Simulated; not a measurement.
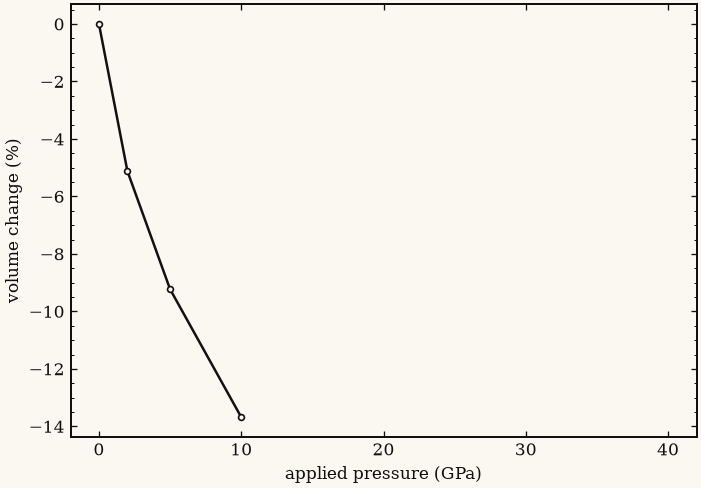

The plot gives the computed volume change against applied pressure for WSe₂, space group P6_3/mmc (No. 194).

Cell as given: a = 3.271 Å, b = 3.271 Å, c = 13.224 Å, α = 90.00°, β = 90.00°, γ = 120.00°; 6 atoms.

Computed with an electronic-structure code: volume, enthalpy and cell of a crystal along a series of hydrostatic pressures at zero temperature, keeping its symmetry; changes are against the given cell; the k mesh follows the cell and the gap; plane waves with PAW datasets, Γ-centred k mesh. Level: PBEsol, no spin polarisation.

```tsv
setting	value
wave cutoff	420 eV
occupations	Gaussian
k mesh at zero pressure	12×12×2
smearing width at zero pressure	0.02 eV
```

The points at applied pressure 20 GPa and 40 GPa are left out of the plot. What values does the calculation give there?

```csv
applied pressure (GPa),volume change (%)
20,-19.51
40,-26.84
```

Keep in mind: a crossing between the sampled k points may be missed; narrow smearing for a metal.

Run times: 6 timed runs behind this (inputs of 6 atoms) took 44 s to 1.8 min of wall time each (median 68 s), on one thread of Arm Neoverse V1 or Intel Xeon 6975P-C (Granite Rapids). Of these: PBEsol cell relaxation, 1.8 min. The hosts were shared with other jobs. The program was a development build.
